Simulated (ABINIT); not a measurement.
**Run report: AlRu, phonon calculation (part 1 of 2)**

AlRu (2 atoms in the cell), computed with Kohn-Sham DFT of a periodic cell, PBE with D3, unnamed-code PAW PBE default generated set, frozen core, no spin polarisation (ABINIT 10.8.3).

The structure derives from an entry of the Crystallography Open Database.

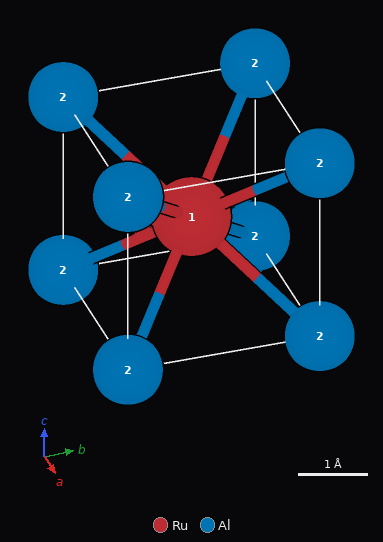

*The structure as given in the input (ball-and-stick view of the cell of the calculation, seen at an oblique angle; atoms are numbered from 1 in the order of the input).*

Results in brief:

```tsv
quantity	value
outcome	converged
space group (tolerance 0.01 Å)	Pm-3m (221)
electrons treated	19
free energy	−2662.9512 eV
Fermi energy of the self-consistent step	9.839 eV
gap on the k-point mesh	none (metallic)
pressure	−0.17 GPa
largest force (length of the vector)	under 0.001 eV/Å
hardware	1 thread of Arm Neoverse N1, 24 GiB of memory available, shared host
```

Notes:

Settings noted for this run: nline set to 3; diemix set to 0.5.

The input:
```
# Datasets
ndtset 2

# Pseudopotentials
pp_dirpath "./"
pseudos "Ru.GGA_PBE-dft.xml, Al.GGA_PBE-dft.xml"

# Structure
acell 5.6179649629 5.6179649629 5.6179649629
rprim
     1.0000000000     0.0000000000     0.0000000000
     0.0000000000     1.0000000000     0.0000000000
     0.0000000000     0.0000000000     1.0000000000
ntypat 2
znucl 44 13
natom 2
typat 1 2
chkprim 0
chksymtnons 0
tolsym 1.0e-6
xred
            1/2            1/2            1/2
            0.0            0.0            0.0

# Plane-wave basis
ecut 15.4
pawecutdg 30.8
pawxcdev 0
pawovlp 30
ecutsm 0.5

# k points
ngkpt 12 12 12
nshiftk 1
shiftk 0.0 0.0 0.0

# Exchange and correlation
ixc 11
vdw_xc 6

# Bands and occupations
nband 18
occopt 6
tsmear 0.1 eV

# SCF cycle
nstep 80
diemix 0.5
nline 3

# Output
prteig 0
prtebands 0
prtwf 0
prtden 0
prtpot 0

# Dataset 1: ground state
kptopt1 1
tolvrs1 1.0e-11
prtwf1 1
tolwfr1 1.0e-14
nbdbuf1 4
nline1 6

# Dataset 2: response at q = 0 to atomic displacements
rfphon2 1
rfatpol2 1 2
rfdir2 1 1 1
getwfk2 1
kptopt2 2
nqpt2 1
qpt2 0.0 0.0 0.0
tolvrs2 1.0e-7
```

File mrgddb.in:
```
merged_DDB
AlRu
2
runo_DS1_DDB
runo_DS2_DDB
```

File anaddb.abi:
```
ddb_filepath "merged_DDB"
output_file "anaddb.abo"
outdata_prefix "ana"
asr 2
chneut 0
dipdip 0
dieflag 0
enunit 0
eivec 1
nph1l 1
qph1l 0.0 0.0 0.0 1.0
```

Launch command:
```bash
abinit run.abi > log 2>&1
mrgddb < mrgddb.in > mrgddb.log 2>&1
anaddb anaddb.abi > anaddb.log 2>&1
```

The program's output:
```
.Version 10.8.3 of ABINIT
 DATASET    1 : space group Pm -3 m (#221); Bravais cP (primitive cubic)
================================================================================
 Values of the parameters that define the memory need for DATASET  1.
     intxc =       0    ionmov =       0      iscf =      17    lmnmax =      26
     lnmax =       8     mgfft =      20  mpssoang =       4    mqgrid =    3001
     natom =       2  nloc_mem =       2    nspden =       1   nspinor =       1
    nsppol =       1      nsym =      48    n1xccc =       1    ntypat =       2
    occopt =       6   xclevel =       2
       mpw =         524          nfft =        8000          nkpt =          84
 PAW method is used; the additional fine FFT grid is defined by:
   mgfftf=        30    nfftf =     27000
================================================================================
================================================================================

 DATASET    2 : space group Pm -3 m (#221); Bravais cP (primitive cubic)
================================================================================
 Values of the parameters that define the memory need for DATASET  2 (RF).
     intxc =       0      iscf =       7    lmnmax =      26     lnmax =       8
     mgfft =      20  mpssoang =       4    mqgrid =    3001     natom =       2
  nloc_mem =       2    nspden =       1   nspinor =       1    nsppol =       1
      nsym =      48    n1xccc =       1    ntypat =       2    occopt =       6
   xclevel =       2
      nfft =        8000          nkpt =         868
================================================================================
================================================================================

--------------------------------------------------------------------------------
------------- Echo of variables that govern the present computation ------------
--------------------------------------------------------------------------------
 -outvars: echo values of preprocessed input variables --------
            acell      5.6179649629E+00  5.6179649629E+00  5.6179649629E+00 Bohr
              amu      1.01070000E+02  2.69815390E+01
          chkprim           0
      chksymtnons           0
           diemix      5.00000000E-01
             ecut      1.54000000E+01 Hartree
           ecutsm      5.00000000E-01 Hartree
           getwfk1          0
           getwfk2          1
             iscf1         17
             iscf2          7
                       outvar_i_n : Printing only first  50 k-points.
              ixc          11
           jdtset        1    2
                       outvar_i_n : Printing only first  50 k-points.
           kptopt1          1
           kptopt2          2
         kptrlatt       12    0    0      0   12    0      0    0   12
          kptrlen      6.74155796E+01
            natom           2
            nband1         18
            nband2         18
           nbdbuf1          4
           nbdbuf2          2
           ndtset           2
            ngfft          20      20      20
          ngfftdg          30      30      30
             nkpt1         84
             nkpt2        868
            nline1          6
            nline2          3
             nqpt1          0
             nqpt2          1
            nstep          80
             nsym          48
           ntypat           2
                       prtocc : prtvol=0, do not print more k-points.
                       prtocc : prtvol=0, do not print more k-points.
           occopt           6
        optdriver1          0
        optdriver2          1
        pawecutdg      3.08000000E+01 Hartree
          pawovlp      3.0000000000E+01
         pawxcdev           0
           prtden           0
        prtebands           0
           prteig           0
            prtwf1          1
            prtwf2          0
           rfphon1          0
           rfphon2          1
          spgroup         221
           tolsym      1.00000000E-06
           tolvrs1     1.00000000E-11
           tolvrs2     1.00000000E-07
           tolwfr1     1.00000000E-14
           tolwfr2     0.00000000E+00
           tsmear      3.67493222E-03 Hartree
            typat      1  2
           useylm           1
           vdw_xc           6
                       outvars : Printing only first  50 k-points.
           xangst      1.4864495140E+00  1.4864495140E+00  1.4864495140E+00
                       0.0000000000E+00  0.0000000000E+00  0.0000000000E+00
            xcart      2.8089824815E+00  2.8089824815E+00  2.8089824815E+00
                       0.0000000000E+00  0.0000000000E+00  0.0000000000E+00
             xred      5.0000000000E-01  5.0000000000E-01  5.0000000000E-01
                       0.0000000000E+00  0.0000000000E+00  0.0000000000E+00
            znucl       44.00000   13.00000

================================================================================

 chkinp: Checking input parameters for consistency, jdtset=   1.

 chkinp: Checking input parameters for consistency, jdtset=   2.

================================================================================
== DATASET  1 ==================================================================

--- !DatasetInfo
iteration_state: {dtset: 1, }
dimensions: {natom: 2, nkpt: 84, mband: 18, nsppol: 1, nspinor: 1, nspden: 1, mpw: 524, }
cutoff_energies: {ecut:  15.4, pawecutdg:  30.8, }
electrons: {nelect:   1.90000000E+01, charge:   0.00000000E+00, occopt:   6.00000000E+00, tsmear:   3.67493222E-03, }
meta: {optdriver: 0, ionmov: 0, optcell: 0, iscf: 17, paral_kgb: 0, }
...

 Exchange-correlation functional for the present dataset will be:
  GGA: Perdew-Burke-Ernzerhof functional - ixc=11
  J.P.Perdew, K.Burke, M.Ernzerhof, PRL 77, 3865 (1996)

 Real(R)+Recip(G) space primitive vectors, cartesian coordinates (Bohr,Bohr^-1):
 R(1)=  5.6179650  0.0000000  0.0000000  G(1)=  0.1780004  0.0000000  0.0000000
 R(2)=  0.0000000  5.6179650  0.0000000  G(2)=  0.0000000  0.1780004  0.0000000
 R(3)=  0.0000000  0.0000000  5.6179650  G(3)=  0.0000000  0.0000000  0.1780004
 Unit cell volume ucvol=  1.7731157E+02 bohr^3
 Angles (23,13,12)=  9.00000000E+01  9.00000000E+01  9.00000000E+01 degrees

 Coarse grid specifications (used for wave-functions):

 getcut: wavevector=  0.0000  0.0000  0.0000  ngfft=  20  20  20
         ecut(hartree)=     15.400   => boxcut(ratio)=   2.01523

 Fine grid specifications (used for densities):

 getcut: wavevector=  0.0000  0.0000  0.0000  ngfft=  30  30  30
         ecut(hartree)=     30.800   => boxcut(ratio)=   2.13748

--- Pseudopotential description ------------------------------------------------
- pspini: atom type   1  psp file is ./Ru.GGA_PBE-dft.xml
 Pseudopotential format is: paw10
 basis_size (lnmax)=  8 (lmn_size= 26), orbitals=   0   0   0   1   1   2   2   3
 Spheres core radius: rc_sph= 2.63805767
 Shapefunction is NUMERIC type: directly read from atomic data file
 Radius for shape functions =  2.63805767
 Compensation charge density is not taken into account in XC energy/potential

- pspini: atom type   2  psp file is ./Al.GGA_PBE-dft.xml
 Pseudopotential format is: paw10
 basis_size (lnmax)=  5 (lmn_size= 13), orbitals=   0   0   1   1   2
 Spheres core radius: rc_sph= 2.63805767
 Shapefunction is NUMERIC type: directly read from atomic data file
 Radius for shape functions =  2.63805767
 Compensation charge density is not taken into account in XC energy/potential

   8.22088619E+02                                ecore*ucvol(ha*bohr**3)
--------------------------------------------------------------------------------

================================================================================

--- !BeginCycle
iteration_state: {dtset: 1, }
solver: {iscf: 17, nstep: 80, nline: 6, wfoptalg: 10, }
tolerances: {tolwfr: 1.00E-14, tolvrs: 1.00E-11, }
...

     iter   Etot(hartree)      deltaE(h)  residm     nres2
 ETOT  1  -97.419728398751    -9.742E+01 2.768E+00 7.417E+00
 ETOT  2  -97.867722507213    -4.480E-01 2.188E-04 1.477E+00
 ETOT  3  -97.862343559289     5.379E-03 5.640E-04 1.899E-01
 ETOT  4  -97.861701621205     6.419E-04 3.572E-05 1.494E-02
 ETOT  5  -97.861656509774     4.511E-05 3.775E-06 9.351E-04
 ETOT  6  -97.861650244758     6.265E-06 4.232E-07 2.473E-05
 ETOT  7  -97.861650204456     4.030E-08 7.376E-09 3.692E-06
 ETOT  8  -97.861650189485     1.497E-08 3.668E-10 5.702E-08
 ETOT  9  -97.861650189899    -4.134E-10 8.246E-13 2.796E-08
 ETOT 10  -97.861650189949    -5.004E-11 1.153E-12 3.215E-09
 ETOT 11  -97.861650189968    -1.913E-11 3.051E-14 8.618E-10
 ETOT 12  -97.861650189971    -2.643E-12 1.239E-13 3.446E-11
 ETOT 13  -97.861650189972    -1.194E-12 9.964E-15 7.645E-12

 At SCF step   13  max residual=  9.96E-15 < tolwfr=  1.00E-14 AND nres2   =  7.64E-12 < tolvrs=  1.00E-11 =>converged.

 Cartesian components of stress tensor (hartree/bohr^3)
  sigma(1 1)=  5.83352665E-06  sigma(3 2)=  0.00000000E+00
  sigma(2 2)=  5.83352665E-06  sigma(3 1)=  0.00000000E+00
  sigma(3 3)=  5.83352665E-06  sigma(2 1)=  0.00000000E+00

--- !ResultsGS
iteration_state: {dtset: 1, }
comment   : Summary of ground state results
lattice_vectors:
- [  5.6179650,   0.0000000,   0.0000000, ]
- [  0.0000000,   5.6179650,   0.0000000, ]
- [  0.0000000,   0.0000000,   5.6179650, ]
lattice_lengths: [   5.61796,    5.61796,    5.61796, ]
lattice_angles: [ 90.000,  90.000,  90.000, ] # degrees, (23, 13, 12)
lattice_volume:   1.7731157E+02
convergence: {deltae: -1.194E-12, res2:  7.645E-12, residm:  9.964E-15, diffor: null, }
etotal    :  -9.78616502E+01
entropy   :   0.00000000E+00
fermie    :   3.61583898E-01
cartesian_stress_tensor: # hartree/bohr^3
- [  5.83352665E-06,   0.00000000E+00,   0.00000000E+00, ]
- [  0.00000000E+00,   5.83352665E-06,   0.00000000E+00, ]
- [  0.00000000E+00,   0.00000000E+00,   5.83352665E-06, ]
pressure_GPa:  -1.7163E-01
xred      :
- [  5.0000E-01,   5.0000E-01,   5.0000E-01, Ru]
- [  0.0000E+00,   0.0000E+00,   0.0000E+00, Al]
cartesian_forces: # hartree/bohr
- [ -0.00000000E+00,  -0.00000000E+00,  -0.00000000E+00, ]
- [ -0.00000000E+00,  -0.00000000E+00,  -0.00000000E+00, ]
force_length_stats: {min:   0.00000000E+00, max:   0.00000000E+00, mean:   0.00000000E+00, }
...

 Integrated electronic density in atomic spheres:
 ------------------------------------------------
 Atom  Sphere_radius  Integrated_density
    1        2.63806         15.43720290
    2        2.63806          2.74966012

================================================================================

 ----iterations are completed or convergence reached----

 Mean square residual over all n,k,spin=   32.131E-16; max=  99.641E-16
 reduced coordinates (array xred) for    2 atoms
       0.500000000000      0.500000000000      0.500000000000
       0.000000000000      0.000000000000      0.000000000000
 rms dE/dt=  0.0000E+00; max dE/dt=  0.0000E+00; dE/dt below (all hartree)
    1       0.000000000000      0.000000000000      0.000000000000
    2       0.000000000000      0.000000000000      0.000000000000

 cartesian coordinates (angstrom) at end:
    1      1.48644951400067     1.48644951400067     1.48644951400067
    2      0.00000000000000     0.00000000000000     0.00000000000000

 cartesian forces (hartree/bohr) at end:
    1     -0.00000000000000    -0.00000000000000    -0.00000000000000
    2     -0.00000000000000    -0.00000000000000    -0.00000000000000
 frms,max,avg= 0.0000000E+00 0.0000000E+00   0.000E+00  0.000E+00  0.000E+00 h/b

 cartesian forces (eV/Angstrom) at end:
    1     -0.00000000000000    -0.00000000000000    -0.00000000000000
    2     -0.00000000000000    -0.00000000000000    -0.00000000000000
 frms,max,avg= 0.0000000E+00 0.0000000E+00   0.000E+00  0.000E+00  0.000E+00 e/A
 length scales=  5.617964962900  5.617964962900  5.617964962900 bohr
              =  2.972899028001  2.972899028001  2.972899028001 angstroms
 Fermi (or HOMO) energy (hartree) =   0.36158   Average Vxc (hartree)=  -0.45782
 Eigenvalues (hartree) for nkpt=  84  k points:
 kpt#   1, nband= 18, wtk=  0.00058, kpt=  0.0000  0.0000  0.0000 (reduced coord)
  -2.27696   -1.17264   -1.17264   -1.17264    0.00277    0.22699    0.22699    0.36854
   0.36854    0.36854    0.58871    0.58871    0.58871    0.76759    0.76759    0.93065
   1.08610    1.08610
      occupation numbers for kpt#   1
   2.00000    2.00000    2.00000    2.00000    2.00000    2.00000    2.00000   -0.02221
  -0.02221   -0.02221    0.00000    0.00000    0.00000    0.00000    0.00000    0.00000
   0.00000    0.00000
 prteigrs : prtvol=0 or 1, do not print more k-points.
```
